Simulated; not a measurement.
Input of the run:

```
crystal:
  lattice:
    - [2.5068463376, 0.0, 0.0]
    - [-1.2534231688, 2.1709926118, 0.0]
    - [0.0, 0.0, 38.2014525513]
  atoms:
    - { symbol: C, position: [0.3333333333, 0.6666666667, 0.1963276132] }
    - { symbol: C, position: [0.0, 0.0, 0.2098602934] }
    - { symbol: C, position: [0.0, 0.0, 0.2501069766] }
    - { symbol: C, position: [0.6666666667, 0.3333333333, 0.2635579325] }
    - { symbol: C, position: [0.6666666667, 0.3333333333, 0.3038046157] }
    - { symbol: C, position: [0.3333333333, 0.6666666667, 0.3173372959] }
    - { symbol: C, position: [0.3333333333, 0.6666666667, 0.3582143768] }
    - { symbol: C, position: [0.6666666667, 0.3333333333, 0.3717513278] }
    - { symbol: C, position: [0.6666666667, 0.3333333333, 0.4119708084] }
    - { symbol: C, position: [0.0, 0.0, 0.4255077595] }
    - { symbol: C, position: [0.0, 0.0, 0.4663848404] }
    - { symbol: C, position: [0.6666666667, 0.3333333333, 0.4799175206] }
    - { symbol: C, position: [0.6666666667, 0.3333333333, 0.5201642038] }
    - { symbol: C, position: [0.3333333333, 0.6666666667, 0.5336151596] }
    - { symbol: C, position: [0.3333333333, 0.6666666667, 0.5738618429] }
    - { symbol: C, position: [0.0, 0.0, 0.5873945231] }
    - { symbol: C, position: [0.0, 0.0, 0.6282716039] }
    - { symbol: C, position: [0.3333333333, 0.6666666667, 0.641808555] }
    - { symbol: C, position: [0.3333333333, 0.6666666667, 0.6820280356] }
    - { symbol: C, position: [0.6666666667, 0.3333333333, 0.6955649867] }
    - { symbol: C, position: [0.6666666667, 0.3333333333, 0.7364420675] }
    - { symbol: C, position: [0.3333333333, 0.6666666667, 0.7499747477] }
    - { symbol: C, position: [0.3333333333, 0.6666666667, 0.7902214309] }
    - { symbol: C, position: [0.0, 0.0, 0.8036723868] }
basis:
  ecutwfc: 420
kpoints:
  mp_grid: { grid: [12, 12, 1] }
hamiltonian:
  xc: pbesol
scf:
  occupations: { method: fermi_dirac, width: 0.3 }
output:
  forces: true
  stress: true
  eigenvalues: true
efield:
  axis: 3
  dipole_correction: true
  ramp_width: 0.04
```

Command:
```bash
dft run input.yaml --threads 2 --pin off --max-ram 5120MiB --backend cpu --events-out ev --progress --plain --runs-dir out
```

What does the potential across the slab give for the work function?

The work function is 5.89 eV on the top face and 5.90 eV on the bottom face. The two vacuum levels nearly agree, so the slab has next to no dipole along its normal. The outermost atoms are 23.2 Å apart, which leaves 15.0 Å of vacuum in a cell 38.2 Å high.

The atoms aren't at rest in this cell (largest force 4.3 eV/Å), so the relaxed material can differ.

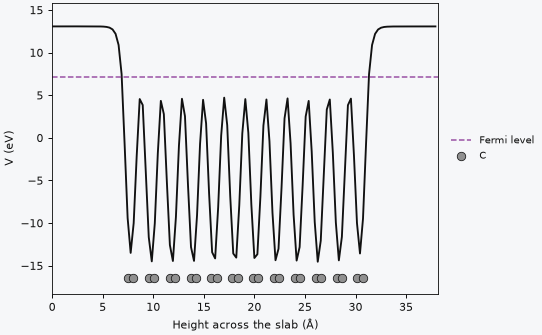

Plane-averaged electrostatic potential energy of an electron across the slab; circles at the bottom mark the heights of the atoms.

Timing: the PBEsol single point behind this (24 atoms in its input) needed 25 s of wall time on 2 threads of Arm Neoverse V1, with a peak memory of 0.58 GiB. The host was shared, so the time is rough. The program was a development build.
